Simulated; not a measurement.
# Ge (P4_32_12): further runs, part 2 of 2

The steps go on from the part before.

## Step 3: Relaxation of cell and atoms, PBEsol+D4

Input file input.yaml:

```yaml
crystal:
  lattice:
    - [5.93, 0.0, 0.0]
    - [0.0, 5.93, 0.0]
    - [0.0, 0.0, 6.98]
  atoms:
    - { symbol: Ge, position: [0.375, 0.1667, 0.75] }
    - { symbol: Ge, position: [0.3333, 0.875, 0.5] }
    - { symbol: Ge, position: [0.625, 0.8333, 0.25] }
    - { symbol: Ge, position: [0.6667, 0.125, 0.0] }
    - { symbol: Ge, position: [0.875, 0.3333, 0.5] }
    - { symbol: Ge, position: [0.8333, 0.625, 0.75] }
    - { symbol: Ge, position: [0.125, 0.6667, 0.0] }
    - { symbol: Ge, position: [0.1667, 0.375, 0.25] }
    - { symbol: Ge, position: [0.575, 0.425, 0.25] }
    - { symbol: Ge, position: [0.925, 0.925, 0.5] }
    - { symbol: Ge, position: [0.425, 0.575, 0.75] }
    - { symbol: Ge, position: [0.075, 0.075, 0.0] }
hamiltonian:
  xc: pbesol
  pseudopotentials: { kind: paw }
  dispersion: d4
kpoints:
  mp_grid: { grid: [5, 5, 4] }
scf:
  occupations: { method: fermi_dirac, width: 0.05 }
output:
  forces: true
  stress: true
  eigenvalues: true
relax:
  f_tol: 0.01
  max_steps: 40
  cell: { stress_tol: 0.05 }
```

Potentials or basis: built-in PAW.

Started as:

```sh
> dft run input.yaml --threads 4 --pin off --max-ram 11264MiB --backend cpu --events-out ev --progress --plain --runs-dir out
```

The log of the run:

```text
Warning: RAYON_NUM_THREADS=4 ignored (pool sized by the plan → 4); use --threads N
Engine: dft, aarch64-unknown-linux-gnu
Pseudopotentials: kind: paw
Pseudopotential: Ge, paw, valence charge 14, recommended cutoff 420 eV (normal), Ge.paw
Functional definition: PBEsol
  exchange = pbesol_x
  correlation = pbesol_c
Crystal: 12 atoms, lattice volume = 245.451 Å³
Basis set: ecut = 420 eV, 4783 PW (Γ), exchange–correlation on 80×80×96 points (8 copies of the dense FFT grid, shifted against one another)
Bands: 101, of which v1, the nominal top of the filled ones, is band 84 counted from 1 (83 counted from 0)
Symmetry: 8 space group operations
Space group: P43212 (ITA 96), of the structure as read, at distance tolerance 6.3e-5 Å
k-points: 18 of 100 (time reversal used)
Non-local potential: Ge, projectors of the file, l = 0: 2, l = 1: 2, l = 2: 3, l = 3: 1
PAW form: soft (Blöchl's): semilocal exchange-correlation on the pseudo side does not see the compensation charge
PAW frozen core: Ge, regenerated for the run's functional, and the local potential with it (the file was generated under x = pbe(κ = 0.804, μ = 0.2195149727645171), c = pbe(β = 0.06672455060314922))
PAW one-centre angular grid: Ge, 590 points (default); XC on 64 Gauss nodes
Initial density: superposition of atomic densities (neutral atoms: chi_scale 0, normalization atom), corrected by the library's trained network
Initial wavefunctions: pseudopotential atomic-orbital guess
Functional: x = pbesol(κ = 0.804, μ = 0.12345679012345678), c = pbesol(β = 0.046)
[... 91 lines left out ...]
  atom   9  Ge    -0.00112934     0.00112934     0.00000000
  atom  10  Ge     0.00112934     0.00112934    -0.00000000
  atom  11  Ge     0.00112934    -0.00112934     0.00000000
  atom  12  Ge    -0.00112934    -0.00112934    -0.00000000
  max |Σ_I F_I| component: 2.57e-16 eV/Å
--- Stress (GPa, compression-positive) ---
        0.001416       0.000000      -0.000000
        0.000000       0.001416      -0.000000
       -0.000000      -0.000000       0.017871
  P = ⅓ Tr σ = 0.0069 GPa (0.069 kbar)
--- Band table (eV; the first three rows and the last of 18) ---
  k-point 0: bands = ["-14.7760", "-14.7466", "-14.7466", "-14.7275", "-14.7275", "-14.7267", "-14.7174", "-14.7064", "-14.7016", "-14.7016", "-14.6984", "-14.6984", "-14.6933", "-14.6679", "-14.6554", "-14.6540", "-14.6540", "-14.6277", "-14.6252", "-14.6252", "-14.6176", "-14.6176", "-14.6164", "-14.6121", "-14.5941", "-14.5849", "-14.5849", "-14.5832", "-14.5740", "-14.5585", "-14.5585", "-14.5513", "-14.5484", "-14.5353", "-14.5353", "-14.5321", "-14.5222", "-14.5222", "-14.5194", "-14.5185", "-14.5137", "-14.4941", "-14.4933", "-14.4933", "-14.4710", "-14.4710", "-14.4588", "-14.4588", "-14.4522", "-14.4449", "-14.4390", "-14.4266", "-14.4212", "-14.4212", "-14.4156", "-14.4104", "-14.4096", "-14.3769", "-14.3769", "-14.3631", "-3.1500", "-0.5397", "-0.5397", "0.3308", "0.7972", "0.7972", "0.9206", "3.2368", "3.7406", "3.7406", "3.8725", "4.2426", "5.5328", "5.8465", "5.8465", "6.0282", "6.3572", "6.5690", "6.5690", "7.8581", "8.4901", "8.5392", "8.5392", "9.4092", "10.9997", "11.2475", "11.2475", "12.0284", "12.8219", "13.2663", "13.4467", "13.9948", "13.9948", "14.0439", "14.5342", "14.5342", "15.7735", "15.8556", "16.1945", "16.1945", "16.3339"]
  k-point 1: bands = ["-14.7757", "-14.7615", "-14.7324", "-14.7260", "-14.7251", "-14.7248", "-14.7187", "-14.7108", "-14.7074", "-14.7054", "-14.7030", "-14.6996", "-14.6749", "-14.6623", "-14.6524", "-14.6520", "-14.6494", "-14.6341", "-14.6286", "-14.6267", "-14.6172", "-14.6144", "-14.6142", "-14.6132", "-14.5997", "-14.5965", "-14.5853", "-14.5796", "-14.5683", "-14.5662", "-14.5636", "-14.5516", "-14.5482", "-14.5373", "-14.5349", "-14.5302", "-14.5224", "-14.5220", "-14.5164", "-14.5150", "-14.5108", "-14.4987", "-14.4936", "-14.4888", "-14.4763", "-14.4615", "-14.4604", "-14.4561", "-14.4514", "-14.4487", "-14.4448", "-14.4295", "-14.4213", "-14.4204", "-14.4172", "-14.4103", "-14.3996", "-14.3824", "-14.3723", "-14.3648", "-2.9712", "-1.5952", "0.3648", "0.4030", "0.5297", "0.9976", "1.4351", "2.5931", "3.2315", "3.9805", "4.0925", "4.1131", "5.0174", "5.2487", "6.3451", "6.6439", "7.0641", "7.2131", "7.2616", "7.4231", "7.9820", "8.4519", "8.5825", "8.6789", "11.4973", "11.6032", "11.7291", "12.0841", "12.1720", "12.2600", "12.4157", "12.7745", "13.8526", "14.3300", "15.1914", "15.3568", "15.6212", "15.9431", "16.0077", "16.0588", "16.0754"]
  k-point 2: bands = ["-14.7718", "-14.7718", "-14.7232", "-14.7232", "-14.7230", "-14.7230", "-14.7197", "-14.7197", "-14.7081", "-14.7081", "-14.7034", "-14.7034", "-14.6564", "-14.6564", "-14.6503", "-14.6503", "-14.6430", "-14.6430", "-14.6338", "-14.6338", "-14.6187", "-14.6187", "-14.6089", "-14.6089", "-14.5988", "-14.5988", "-14.5851", "-14.5851", "-14.5749", "-14.5749", "-14.5507", "-14.5507", "-14.5482", "-14.5482", "-14.5343", "-14.5343", "-14.5179", "-14.5179", "-14.5161", "-14.5161", "-14.5026", "-14.5026", "-14.4922", "-14.4922", "-14.4648", "-14.4648", "-14.4578", "-14.4578", "-14.4538", "-14.4538", "-14.4401", "-14.4401", "-14.4200", "-14.4200", "-14.4123", "-14.4123", "-14.3896", "-14.3896", "-14.3683", "-14.3683", "-2.4422", "-2.4422", "0.4329", "0.4329", "0.9712", "0.9712", "1.9540", "1.9540", "3.4938", "3.4938", "3.9997", "3.9997", "5.0263", "5.0263", "6.6139", "6.6139", "7.5353", "7.5353", "7.5418", "7.5418", "8.3672", "8.3672", "8.8410", "8.8410", "10.3947", "10.3947", "10.9651", "10.9651", "13.1213", "13.1213", "13.1888", "13.1888", "14.3075", "14.3075", "14.3216", "14.3216", "15.2906", "15.2906", "15.3473", "15.3473", "16.9353"]
  k-point 17: bands = ["-14.7541", "-14.7541", "-14.7505", "-14.7505", "-14.7174", "-14.7174", "-14.7138", "-14.7138", "-14.6905", "-14.6905", "-14.6843", "-14.6843", "-14.6753", "-14.6753", "-14.6522", "-14.6522", "-14.6380", "-14.6380", "-14.6265", "-14.6265", "-14.6176", "-14.6176", "-14.6062", "-14.6062", "-14.5959", "-14.5959", "-14.5895", "-14.5895", "-14.5679", "-14.5679", "-14.5611", "-14.5611", "-14.5382", "-14.5382", "-14.5329", "-14.5329", "-14.5121", "-14.5121", "-14.5063", "-14.5063", "-14.4988", "-14.4988", "-14.4902", "-14.4902", "-14.4804", "-14.4804", "-14.4676", "-14.4676", "-14.4461", "-14.4461", "-14.4443", "-14.4443", "-14.4244", "-14.4244", "-14.4219", "-14.4219", "-14.4001", "-14.4001", "-14.3844", "-14.3844", "-1.2992", "-1.2992", "-0.7214", "-0.7214", "0.0812", "0.0812", "0.5983", "0.5983", "4.6702", "4.6702", "5.1196", "5.1196", "6.6718", "6.6718", "7.0962", "7.0962", "7.5209", "7.5209", "7.9167", "7.9167", "8.3704", "8.3704", "8.7780", "8.7780", "10.8369", "10.8369", "11.1672", "11.1672", "11.8161", "11.8161", "12.2342", "12.2342", "12.9809", "12.9809", "13.6041", "13.6041", "14.5854", "14.5854", "15.1123", "15.1123", "16.0637"]
--- Relaxed structure (4 steps of the walk, 4 accepted, 1 SCFs on fresh bases) ---
  F+E_penalty+E_count = -51043.09337633 eV   max|allowed force component| = 4.695e-3 eV/Å   (the final SCF, on the basis selected at the relaxed cell)
  cell:  # Å, volume = 238.3467 Å³
    - [5.891311762101858, -5.814206281530443e-34, 3.731637857715288e-18]
    - [-5.814206281530443e-34, 5.891311762101858, -5.016177968379206e-33]
    - [4.392383178221368e-18, -5.9043713691883414e-33, 6.867286318468831]
  atoms:
    - { symbol: Ge, position: [0.3688700748666539, 0.17333394803845423, 0.7384524163271379] }
    - { symbol: Ge, position: [0.32666605196154574, 0.8688700748666541, 0.4884524163271378] }
    - { symbol: Ge, position: [0.6311299251333461, 0.8266660519615456, 0.23845241632713782] }
    - { symbol: Ge, position: [0.6733339480384541, 0.13112992513334606, -0.011547583672862191] }
    - { symbol: Ge, position: [0.8688700748666541, 0.32666605196154574, 0.5115475836728622] }
    - { symbol: Ge, position: [0.8266660519615456, 0.6311299251333461, 0.7615475836728625] }
    - { symbol: Ge, position: [0.13112992513334606, 0.6733339480384541, 0.011547583672862193] }
    - { symbol: Ge, position: [0.17333394803845423, 0.3688700748666539, 0.26154758367286224] }
    - { symbol: Ge, position: [0.5901450413956472, 0.4098549586043528, 0.25] }
    - { symbol: Ge, position: [0.9098549586043528, 0.9098549586043528, 0.5] }
    - { symbol: Ge, position: [0.4098549586043528, 0.5901450413956472, 0.7500000000000001] }
    - { symbol: Ge, position: [0.09014504139564718, 0.09014504139564718, -3.3123646618270253e-19] }
```

It took 57 s on 4 threads of Arm Neoverse V2, shared host; peak memory 0.95 GiB.

What came out:

- Free energy: -51043.0934 eV
- Relaxed volume: 19.86 Å³/atom
- Relaxed cell: a = 5.891 Å, b = 5.891 Å, c = 6.867 Å, α = 90.00°, β = 90.00°, γ = 90.00°
- Space group after relaxing (to 0.05 Å): P4_32_12 (No. 96)
- Energy gained by relaxing: 18.9 meV/atom
- Ionic steps: 5
- Pressure after relaxing: 0.0 GPa
- Largest force after relaxing: 0.006 eV/Å
- Band gap on the k mesh: 0.57 eV, indirect (least direct gap 0.74 eV)

Forces on the atoms (eV/Å):
```
Ge  -0.002  0.002 -0.005
Ge  -0.002 -0.002 -0.005
Ge   0.002 -0.002 -0.005
Ge   0.002  0.002 -0.005
Ge  -0.002 -0.002  0.005
Ge  -0.002  0.002  0.005
Ge   0.002  0.002  0.005
Ge   0.002 -0.002  0.005
Ge  -0.001  0.001  0.000
Ge   0.001  0.001  0.000
Ge   0.001 -0.001  0.000
Ge  -0.001 -0.001  0.000
```

Step by step:
```tsv
step	energy change (eV)	largest force (eV/Å)	volume (Å³)
1	0.0000	0.8506	245.45
2	-0.2030	0.1071	235.59
3	-0.2276	0.0366	238.15
4	-0.2284	0.0057	238.35
5	-0.2272	0.0057	238.35
```

Final structure:
```cif
data_structure
_symmetry_space_group_name_H-M 'P 1'
_symmetry_Int_Tables_number 1
_cell_length_a 5.8913
_cell_length_b 5.8913
_cell_length_c 6.8673
_cell_angle_alpha 90.000
_cell_angle_beta 90.000
_cell_angle_gamma 90.000
_cell_volume 238.35
loop_
_atom_site_label
_atom_site_type_symbol
_atom_site_fract_x
_atom_site_fract_y
_atom_site_fract_z
_atom_site_occupancy
Ge1 Ge 0.36887 0.17333 0.73845 1
Ge2 Ge 0.32667 0.86887 0.48845 1
Ge3 Ge 0.63113 0.82667 0.23845 1
Ge4 Ge 0.67333 0.13113 0.98845 1
Ge5 Ge 0.86887 0.32667 0.51155 1
Ge6 Ge 0.82667 0.63113 0.76155 1
Ge7 Ge 0.13113 0.67333 0.01155 1
Ge8 Ge 0.17333 0.36887 0.26155 1
Ge9 Ge 0.59015 0.40985 0.25000 1
Ge10 Ge 0.90985 0.90985 0.50000 1
Ge11 Ge 0.40985 0.59015 0.75000 1
Ge12 Ge 0.09015 0.09015 0.00000 1
```

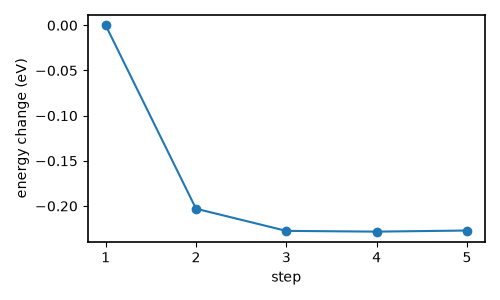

Energy along the run.

Caveat: odd divisions of the mesh miss points on the zone boundary, where band edges often lie, so the gap on the mesh can be too wide; the plane-wave basis is chosen anew once the cell has moved, so the energies of steps on either side of that aren't comparable; the PAW data sets come from PBE, with cores solved anew for the run's functional, which leaves a small shift of forces and pressure.
